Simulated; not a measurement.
```
CELL_PARAMETERS angstrom
4.74732 0.00000 0.00000
0.00000 11.25294 0.00000
0.00000 0.00000 4.00216
ATOMIC_POSITIONS crystal
Sr 0.00000 0.36027 0.75000
Sr 0.50000 0.86027 0.75000
Sr 0.00000 0.63973 0.25000
Sr 0.50000 0.13973 0.25000
Si 0.00000 0.06403 0.75000
Si 0.50000 0.56403 0.75000
Si 0.00000 0.93597 0.25000
Si 0.50000 0.43597 0.25000
```

Space group Cmcm.

All numbers below come from DFT PBEsol, scalar-relativistic, plane waves, PAW.

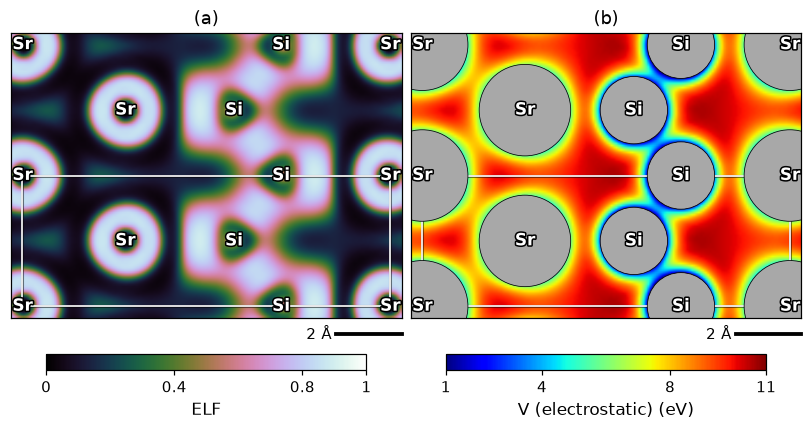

SrSi. (a) electron localisation function; (b) electrostatic potential energy of an electron on the (100) plane of the conventional cell. Grey discs cover the atomic cores in the potential map.

In a PAW calculation such maps are meaningful between the atoms, not at the nuclei.

### Read the bonding off the picture.

Atoms in the plane: Sr and Si. Si–Si (2.47 Å): the ELF peaks at about 0.85 between the atoms. The features right at Sr lie inside the PAW spheres, where the map follows smoothed inner orbitals and isn't to be read closely. Outside the cores the potential energy rises away from the atoms and is highest about 2.0 Å from the nearest atoms; its zero is arbitrary.

### Metal or insulator at this level of theory?

It has no gap at the Fermi level in this calculation.

Cost: the PBEsol cell relaxation behind this (4 atoms in its input) took 1.9 min (wall time) on 2 threads (processor not recorded). Command: `dft run input.yaml --threads 2 --pin off --max-ram 5120MiB --backend cpu --events-out ev --progress --plain --runs-dir out`. The program was a development build.
